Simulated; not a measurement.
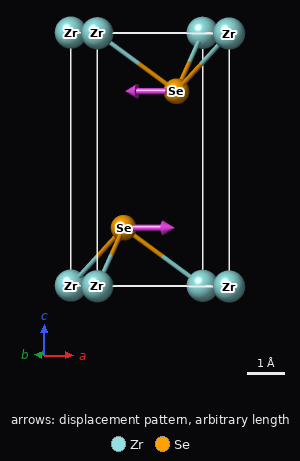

One vibrational mode of a crystal of ZrSe2 at the zone centre. Displacements are drawn as pink arrows; their common scale and sign are arbitrary. Style: ball-and-stick. Shown: the cell of the calculation, from a free direction.

Level of theory: DFT PBE, scalar-relativistic, plane waves, PAW.

The input:
```yaml
crystal:
  lattice:
    - [3.7983959482, 0.0, 0.0]
    - [-1.8991979741, 3.2895073847, 0.0]
    - [0.0, 0.0, 6.8928488893]
  atoms:
    - { symbol: Zr, position: [0.0, 0.0, 0.0] }
    - { symbol: Se, position: [0.3333333333, 0.6666666667, 0.2296904276] }
    - { symbol: Se, position: [0.6666666667, 0.3333333333, 0.7703095724] }
basis:
  ecutwfc: 420
kpoints:
  mp_grid: { grid: [12, 12, 6] }
hamiltonian:
  xc: pbe
scf:
  occupations: { method: fixed }
output:
  eigenvalues: true
phonons:
  method: dfpt
  dielectric: true
  rigid_motions: translations
  eigenvectors: true
  qmesh: [2, 2, 1]
  temperatures: { t_max: 1000, t_step: 100 }
  qpath:
    path:
      - [[0.0, 0.0, 0.0], [0.5, 0.0, 0.0], [0.33333333, 0.33333333, 0.0], [0.0, 0.0, 0.0], [0.0, 0.0, 0.5], [0.5, 0.0, 0.5], [0.33333333, 0.33333333, 0.5], [0.0, 0.0, 0.5]]
      - [[0.5, 0.0, 0.5], [0.5, 0.0, 0.0]]
      - [[0.33333333, 0.33333333, 0.5], [0.33333333, 0.33333333, 0.0]]
    npoints: 8
```

Command:
```bash
dft run input.yaml --threads 1 --pin off --max-ram 2560MiB --backend cpu --events-out ev --progress --plain --runs-dir out
```

Frequencies are those without the non-analytic (LO–TO) term.

What mode is this, and where does it lie in the spectrum?

This is the E_g mode (doubly degenerate; one member of the set is drawn) at 4.18 THz, optical level 2 of 4, counted from below, Raman-active by symmetry. The Zr atoms stay at rest; atoms of one kind move against one another, with no net shift of their sublattice.

Timing: the PBE phonon run behind this took 13 min on one thread of Intel Xeon 6975P-C (Granite Rapids), with a peak memory of 2.1 GiB. The host was shared, so the time is rough. The program was a development build.
